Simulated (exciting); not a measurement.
# BeB2 (P6/mmm) in exciting: equation of state

Aim: energy against volume of BeB2 in PBEsol, for its equilibrium volume and stiffness.

Everything below comes from runs of exciting sodium. Logs are shortened: lines on timing, memory, paths and dates and some standing lists are left out, and cuts for length are marked.

**1. Starting point**

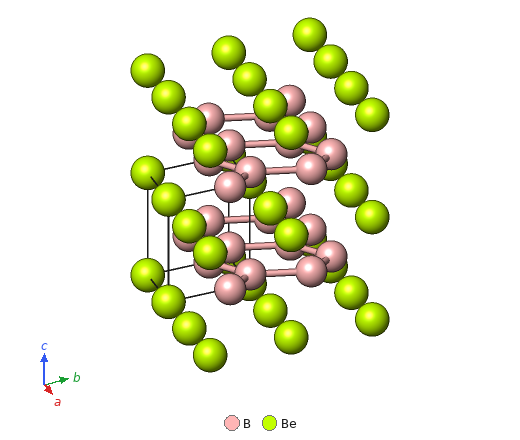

The structure, seen slightly off an axis (boron pink, beryllium green).

The cell comes from a database or a generator and needn't be the stable form of this composition.

**2. Equation of state, PBEsol, 6.70 Å³/atom (volume scaled by 0.94)**

File input.xml:

```xml
<input>
  <title>BeB2</title>
  <structure speciespath="./" tshift="false">
    <crystal scale="1">
      <basevect>5.423294893789 0.000000000000 0.000000000000</basevect>
      <basevect>-2.711647446706 4.696711150238 0.000000000000</basevect>
      <basevect>0.000000000000 0.000000000000 5.326377134212</basevect>
    </crystal>
    <species speciesfile="B.xml" rmt="1.45">
      <atom coord="0.666666666700 0.333333333300 0.500000000000"/>
      <atom coord="0.333333333300 0.666666666700 0.500000000000"/>
    </species>
    <species speciesfile="Be.xml" rmt="1.45">
      <atom coord="0.000000000000 0.000000000000 0.000000000000"/>
    </species>
  </structure>
  <groundstate do="fromscratch" ngridk="10 10 9" rgkmax="7" gmaxvr="14" lmaxapw="10" lmaxmat="10" lmaxvr="8" xctype="GGA_PBE_SOL" stype="Fermi Dirac" swidth="0.00183747" nempty="12" ValenceRelativity="iora*" epsengy="1e-05" epspot="1e-05" maxscl="60" outputlevel="normal"/>
</input>
```

Potentials or basis: all-electron LAPW+lo, shipped species files, valence relativity iora*.

Launch:

```sh
OMP_NUM_THREADS=1 exciting_smp
```

INFO.OUT:

```text
================================================================================
EXCITING SODIUM started
[... 10 lines left out ...]

 Lattice vectors (cartesian) :
      5.4232948938      0.0000000000      0.0000000000
     -2.7116474467      4.6967111502      0.0000000000
      0.0000000000      0.0000000000      5.3263771342

 Reciprocal lattice vectors (cartesian) :
      1.1585549800      0.6688920295     -0.0000000000
      0.0000000000      1.3377840591      0.0000000000
      0.0000000000     -0.0000000000      1.1796358292

 Unit cell volume                           :     135.6716119931
 Brillouin zone volume                      :       1.8283133059

 Species :    1 (B)
     parameters loaded from                 :    B.xml
     name                                   :    boron
     nuclear charge                         :      -5.00000000
     electronic charge                      :       5.00000000
     atomic mass                            :   19707.24741000
     muffin-tin radius                      :       1.45000000
     # of radial points in muffin-tin       :     250

     atomic positions (lattice) :
       1 :   0.66666667  0.33333333  0.50000000
       2 :   0.33333333  0.66666667  0.50000000

 Species :    2 (Be)
     parameters loaded from                 :    Be.xml
     name                                   :    beryllium
     nuclear charge                         :      -4.00000000
     electronic charge                      :       4.00000000
     atomic mass                            :   16428.20279000
     muffin-tin radius                      :       1.45000000
     # of radial points in muffin-tin       :     250

     atomic positions (lattice) :
       1 :   0.00000000  0.00000000  0.00000000

 Total number of atoms per unit cell        :       3

 Spin treatment                             :    spin-unpolarised

 Number of Bravais lattice symmetries       :      24
 Number of crystal symmetries               :      24

 k-point grid                               :      10   10    9
 Total number of k-points                   :      70
 k-point set is reduced with crystal symmetries

 R^MT_min * |G+k|_max (rgkmax)              :       7.00000000
 Species with R^MT_min                      :       1 (B)
 Maximum |G+k| for APW functions            :       4.82758621
 Maximum |G| for potential and density      :      14.00000000

 G-vector grid sizes                        :      25    25    24
 Total number of G-vectors                  :    6215

 Maximum angular momentum used for
     APW functions                          :      10
     computing H and O matrix elements      :      10
     potential and density                  :       8
     inner part of muffin-tin               :       2

 Total nuclear charge                       :     -14.00000000
 Total electronic charge                    :      14.00000000
 Total core charge                          :       6.00000000
 Total valence charge                       :       8.00000000

 Number of empty states                     :      12
 Total number of valence states             :      17

 Maximum Hamiltonian size                   :     274
 Maximum number of plane-waves              :     265
 Total number of local-orbitals             :       9

 Exchange-correlation type                  :      22
     PBEsol, Phys. Rev. Lett. 100, 136406 (2008)
     Generalised gradient approximation (GGA)

[... 20 lines left out ...]
+ SCF iteration number :    1                                                  +
++++++++++++++++++++++++++++++++++++++++++++++++++++++++++++++++++++++++++++++++
 Total energy                               :       -64.95596151
 _______________________________________________________________
 Fermi energy                               :         0.32265940
 Kinetic energy                             :        63.37653844
 Coulomb energy                             :      -117.47952593
 Exchange energy                            :       -10.30097696
 Correlation energy                         :        -0.55199707

 DOS at Fermi energy (states/Ha/cell)       :         3.21338673

 Electron charges :
     core                                   :         6.00000000
     core leakage                           :         0.00884028
     valence                                :         8.00000000
     interstitial                           :         4.78420906
     charge in muffin-tin spheres :
                  atom     1     B          :         3.46422840
                  atom     2     B          :         3.46422840
                  atom     3    Be          :         2.28733414
     total charge in muffin-tins            :         9.21579094
     total charge                           :        14.00000000

++++++++++++++++++++++++++++++++++++++++++++++++++++++++++++++++++++++++++++++++
[... 22 lines left out ...]
     total charge                           :        14.00000000

 RMS change in effective potential (target) :   44.5886      ( 0.100000E-04)
 Absolute change in total energy   (target) :  0.388923      ( 0.100000E-04)
 Charge distance                   (target) :  0.202294E-01  ( 0.100000E-04)

++++++++++++++++++++++++++++++++++++++++++++++++++++++++++++++++++++++++++++++++
+ SCF iteration number :    3                                                  +
++++++++++++++++++++++++++++++++++++++++++++++++++++++++++++++++++++++++++++++++
 Total energy                               :       -64.32421665
 _______________________________________________________________
 Fermi energy                               :         0.33882784
 Kinetic energy                             :        63.76981935
 Coulomb energy                             :      -117.28906026
 Exchange energy                            :       -10.24939561
 Correlation energy                         :        -0.55558013

 DOS at Fermi energy (states/Ha/cell)       :        10.70352636

 Electron charges :
     core                                   :         6.00000000
     core leakage                           :         0.00866481
     valence                                :         8.00000000
     interstitial                           :         4.90893837
     charge in muffin-tin spheres :
                  atom     1     B          :         3.37401074
                  atom     2     B          :         3.37401074
                  atom     3    Be          :         2.34304015
     total charge in muffin-tins            :         9.09106163
     total charge                           :        14.00000000
[... 395 lines left out ...]
 Electron charges :
     core                                   :         6.00000000
     core leakage                           :         0.00859981
     valence                                :         8.00000000
     interstitial                           :         4.96578775
     charge in muffin-tin spheres :
                  atom     1     B          :         3.33236826
                  atom     2     B          :         3.33236826
                  atom     3    Be          :         2.36947574
     total charge in muffin-tins            :         9.03421225
     total charge                           :        14.00000000

 RMS change in effective potential (target) :  0.434328E-05  ( 0.100000E-04)
 Absolute change in total energy   (target) :  0.682797E-05  ( 0.100000E-04)
 Charge distance                   (target) :  0.418618E-06  ( 0.100000E-04)

++++++++++++++++++++++++++++++++++++++++++++++++++++++++++++++++++++++++++++++++
+ SCF iteration number :   18                                                  +
++++++++++++++++++++++++++++++++++++++++++++++++++++++++++++++++++++++++++++++++
 Total energy                               :       -64.12858340
 _______________________________________________________________
 Fermi energy                               :         0.34083337
 Kinetic energy                             :        63.88857981
 Coulomb energy                             :      -117.23125013
 Exchange energy                            :       -10.22869127
 Correlation energy                         :        -0.55722182

 DOS at Fermi energy (states/Ha/cell)       :        19.75512531

 Electron charges :
     core                                   :         6.00000000
     core leakage                           :         0.00859981
     valence                                :         8.00000000
     interstitial                           :         4.96578772
     charge in muffin-tin spheres :
                  atom     1     B          :         3.33236828
                  atom     2     B          :         3.33236828
                  atom     3    Be          :         2.36947573
     total charge in muffin-tins            :         9.03421228
     total charge                           :        14.00000000

 RMS change in effective potential (target) :  0.208248E-05  ( 0.100000E-04)
 Absolute change in total energy   (target) :  0.170656E-06  ( 0.100000E-04)
 Charge distance                   (target) :  0.867864E-08  ( 0.100000E-04)

++++++++++++++++++++++++++++++++++++++++++++++++++++++++++++++++++++++++++++++++
| Convergency criteria checked for the last 2 iterations                       +
| Convergence targets achieved. Performing final SCF iteration                 +
++++++++++++++++++++++++++++++++++++++++++++++++++++++++++++++++++++++++++++++++
 Total energy                               :       -64.12858352
 _______________________________________________________________
 Fermi energy                               :         0.34083335
 Kinetic energy                             :        63.88857967
 Coulomb energy                             :      -117.23125011
 Exchange energy                            :       -10.22869126
 Correlation energy                         :        -0.55722182

 DOS at Fermi energy (states/Ha/cell)       :        19.75513429

 Electron charges :
     core                                   :         6.00000000
     core leakage                           :         0.00859981
     valence                                :         8.00000000
     interstitial                           :         4.96578773
     charge in muffin-tin spheres :
                  atom     1     B          :         3.33236827
                  atom     2     B          :         3.33236827
                  atom     3    Be          :         2.36947573
     total charge in muffin-tins            :         9.03421227
     total charge                           :        14.00000000

++++++++++++++++++++++++++++++++++++++++++++++++++++++++++++++++++++++++++++++++
[... 12 lines left out ...]
| EXCITING SODIUM stopped                                                      =
================================================================================
```

Wall time 3.2 min (1 thread of Arm Neoverse V1, shared host); peak memory 0.14 GiB.

What came out:

- Free energy: -1745.0332 eV
- Band gap on the k mesh: none (metal or under the smearing width)
- All electrons inside the program's atomic spheres: B 3.33; Be 2.37 (radii B 1.45, Be 1.45 bohr)

Caveat: the log's total energy holds no entropy term; the free energy is that total less TS from the occupations.

**3. Equation of state, PBEsol, 6.84 Å³/atom (volume scaled by 0.96)**

input.xml: that of step 2 with these lines changed.

```diff
@@ -4,5 +4,5 @@
     <crystal scale="1">
-      <basevect>5.423294893789 0.000000000000 0.000000000000</basevect>
-      <basevect>-2.711647446706 4.696711150238 0.000000000000</basevect>
-      <basevect>0.000000000000 0.000000000000 5.326377134212</basevect>
+      <basevect>5.461488369781 0.000000000000 0.000000000000</basevect>
+      <basevect>-2.730744184796 4.729787670616 0.000000000000</basevect>
+      <basevect>0.000000000000 0.000000000000 5.363888068340</basevect>
     </crystal>
```

Potentials or basis: all-electron LAPW+lo, shipped species files, valence relativity iora*.

Launch:

```sh
OMP_NUM_THREADS=1 exciting_smp
```

It took 4.1 min on 1 thread of Arm Neoverse V1, shared host; peak memory 0.14 GiB.

It converged, with:

```
Free energy                                       : -1745.0570 eV
Band gap on the k mesh                            : none (metal or under the smearing width)
All electrons inside the program's atomic spheres : B 3.32; Be 2.36 (radii B 1.45, Be 1.45 bohr)
```

Caveat: the log's total energy holds no entropy term; the free energy is that total less TS from the occupations.

**4. Equation of state, PBEsol, 6.99 Å³/atom (volume scaled by 0.98)**

input.xml: that of step 3 with these lines changed.

```diff
@@ -4,5 +4,5 @@
     <crystal scale="1">
-      <basevect>5.461488369781 0.000000000000 0.000000000000</basevect>
-      <basevect>-2.730744184796 4.729787670616 0.000000000000</basevect>
-      <basevect>0.000000000000 0.000000000000 5.363888068340</basevect>
+      <basevect>5.499154996932 0.000000000000 0.000000000000</basevect>
+      <basevect>-2.749577498466 4.762407926826 0.000000000000</basevect>
+      <basevect>0.000000000000 0.000000000000 5.400881568809</basevect>
     </crystal>
```

Launch:

```sh
OMP_NUM_THREADS=1 exciting_smp
```

It took 3.7 min on 1 thread of Arm Neoverse V1, shared host; peak memory 0.14 GiB.

Results (log left out):

```yaml
Free_energy: -1745.0682 eV
Band_gap_on_the_k_mesh: none (metal or under the smearing width)
All_electrons_inside_the_program's_atomic_spheres: B 3.30; Be 2.35 (radii B 1.45, Be 1.45 bohr)
```

Caveat: the log's total energy holds no entropy term; the free energy is that total less TS from the occupations.

**5. Equation of state, PBEsol, 7.13 Å³/atom**

input.xml: that of step 4 with these lines changed.

```diff
@@ -4,5 +4,5 @@
     <crystal scale="1">
-      <basevect>5.499154996932 0.000000000000 0.000000000000</basevect>
-      <basevect>-2.749577498466 4.762407926826 0.000000000000</basevect>
-      <basevect>0.000000000000 0.000000000000 5.400881568809</basevect>
+      <basevect>5.536312576841 0.000000000000 0.000000000000</basevect>
+      <basevect>-2.768156288326 4.794587334875 0.000000000000</basevect>
+      <basevect>0.000000000000 0.000000000000 5.437375118800</basevect>
     </crystal>
```

Launch:

```sh
OMP_NUM_THREADS=1 exciting_smp
```

It took 3.4 min on 1 thread of Arm Neoverse V1, shared host; peak memory 0.14 GiB.

Results (log left out):

```
Free energy                                       : -1745.0678 eV
Band gap on the k mesh                            : none (metal or under the smearing width)
All electrons inside the program's atomic spheres : B 3.28; Be 2.35 (radii B 1.45, Be 1.45 bohr)
```

Caveat: the log's total energy holds no entropy term; the free energy is that total less TS from the occupations.

**6. Equation of state, PBEsol, 7.27 Å³/atom (volume scaled by 1.02)**

input.xml: that of step 5 with these lines changed.

```diff
@@ -4,5 +4,5 @@
     <crystal scale="1">
-      <basevect>5.536312576841 0.000000000000 0.000000000000</basevect>
-      <basevect>-2.768156288326 4.794587334875 0.000000000000</basevect>
-      <basevect>0.000000000000 0.000000000000 5.437375118800</basevect>
+      <basevect>5.572977966998 0.000000000000 0.000000000000</basevect>
+      <basevect>-2.786488983499 4.826340494221 0.000000000000</basevect>
+      <basevect>0.000000000000 0.000000000000 5.473385274958</basevect>
     </crystal>
```

Potentials or basis: all-electron LAPW+lo, shipped species files, valence relativity iora*.

Launch:

```sh
OMP_NUM_THREADS=1 exciting_smp
```

Wall time 3.8 min (1 thread of Arm Neoverse V1, shared host); peak memory 0.14 GiB.

The run converged. Its results:

```yaml
Free_energy: -1745.0567 eV
Band_gap_on_the_k_mesh: none (metal or under the smearing width)
All_electrons_inside_the_program's_atomic_spheres: B 3.27; Be 2.34 (radii B 1.45, Be 1.45 bohr)
```

Caveat: the log's total energy holds no entropy term; the free energy is that total less TS from the occupations.

**7. Equation of state, PBEsol, 7.41 Å³/atom (volume scaled by 1.04)**

input.xml: that of step 6 with these lines changed.

```diff
@@ -4,5 +4,5 @@
     <crystal scale="1">
-      <basevect>5.572977966998 0.000000000000 0.000000000000</basevect>
-      <basevect>-2.786488983499 4.826340494221 0.000000000000</basevect>
-      <basevect>0.000000000000 0.000000000000 5.473385274958</basevect>
+      <basevect>5.609167149762 0.000000000000 0.000000000000</basevect>
+      <basevect>-2.804583574692 4.857681245784 0.000000000000</basevect>
+      <basevect>0.000000000000 0.000000000000 5.508927733727</basevect>
     </crystal>
```

Launch:

```sh
OMP_NUM_THREADS=1 exciting_smp
```

Run time: 5.5 min. Hardware: 1 thread of Arm Neoverse V1, shared host; peak memory 0.14 GiB.

Results (log left out):

```yaml
Free_energy: -1745.0360 eV
Band_gap_on_the_k_mesh: none (metal or under the smearing width)
All_electrons_inside_the_program's_atomic_spheres: B 3.25; Be 2.33 (radii B 1.45, Be 1.45 bohr)
```

Caveat: the log's total energy holds no entropy term; the free energy is that total less TS from the occupations.

**8. Equation of state, PBEsol, 7.56 Å³/atom (volume scaled by 1.06)**

input.xml: that of step 7 with these lines changed.

```diff
@@ -4,5 +4,5 @@
     <crystal scale="1">
-      <basevect>5.609167149762 0.000000000000 0.000000000000</basevect>
-      <basevect>-2.804583574692 4.857681245784 0.000000000000</basevect>
-      <basevect>0.000000000000 0.000000000000 5.508927733727</basevect>
+      <basevect>5.644895292264 0.000000000000 0.000000000000</basevect>
+      <basevect>-2.822447646132 4.888622724863 0.000000000000</basevect>
+      <basevect>0.000000000000 0.000000000000 5.544017391440</basevect>
     </crystal>
```

Launch:

```sh
OMP_NUM_THREADS=1 exciting_smp
```

Wall time 5.4 min (1 thread of Arm Neoverse V1, shared host); peak memory 0.14 GiB.

Results (log left out):

```
Free energy                                       : -1745.0064 eV
Band gap on the k mesh                            : none (metal or under the smearing width)
All electrons inside the program's atomic spheres : B 3.24; Be 2.33 (radii B 1.45, Be 1.45 bohr)
```

Caveat: the log's total energy holds no entropy term; the free energy is that total less TS from the occupations.

**9. Equation of state, PBEsol**

Potentials or basis: all-electron LAPW+lo, shipped species files, valence relativity iora*.

No new run: the results of the series are fitted here.

Results:

```
Equilibrium volume                        : 7.05 Å³/atom
Bulk modulus at fixed shape and positions : 206 GPa
Pressure derivative of the bulk modulus   : 3.4
```

Energy against volume, from the lowest point:
```tsv
volume (Å³/atom)	energy (meV/atom)
6.701	11.66
6.844	3.73
6.987	0.00
7.129	0.14
7.272	3.83
7.414	10.73
7.557	20.61
```

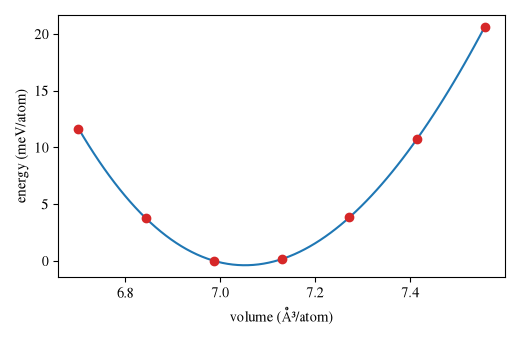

The points and the Birch-Murnaghan fit.

Caveat: the cell was scaled at fixed shape and fractional positions, which overstates the stiffness of a crystal with free parameters, most of all of layers and chains.
